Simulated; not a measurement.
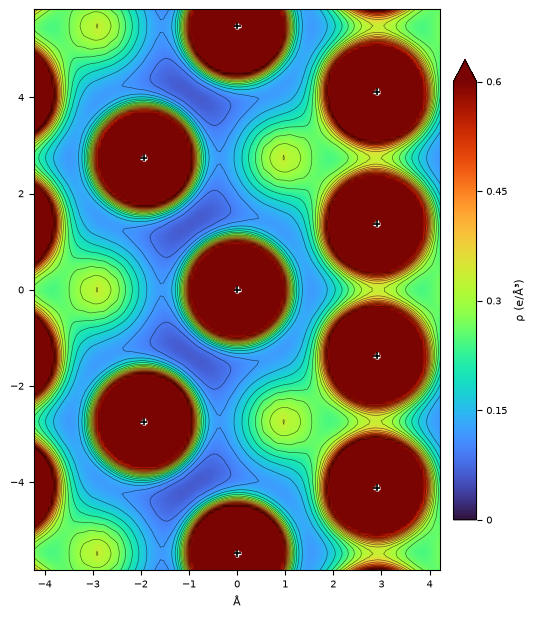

The valence charge density (pseudo) on a plane through atoms (crosses mark nuclei in the plane).

These are results of DFT PBE, scalar-relativistic, plane waves, PAW, not measurements.

Candidates:
A. AlN, a = 4.01 Å, b = 4.01 Å, c = 4.01 Å, α = 90.00°, β = 90.00°, γ = 90.00°. Space group Fm-3m; a generated structure, not necessarily the stable one; computed pressure about 12 GPa in this cell.
B. SrRh$_{2}$, a = 7.75 Å, b = 7.75 Å, c = 7.75 Å, α = 90.00°, β = 90.00°, γ = 90.00°. Space group Fd-3m; computed without spin polarisation.

> Which system is this?

Candidate B: SrRh$_{2}$ on the (011) plane of the conventional cell, which holds Sr and Rh. Rh–Rh (2.74 Å): ρ at the midpoint is about 0.33 e/Å³. Sr–Rh (3.21 Å): ρ at the midpoint is about 0.14 e/Å³.

Run times: of two timed runs behind this (PBE cell relaxation; inputs of 2 to 6 atoms), the shorter took 0.99 s of wall time and the longer 28 s, on 4 to 8 threads of Arm Neoverse V1 or Arm Neoverse V2. The hosts were shared, so the times are rough. The program was a development build.
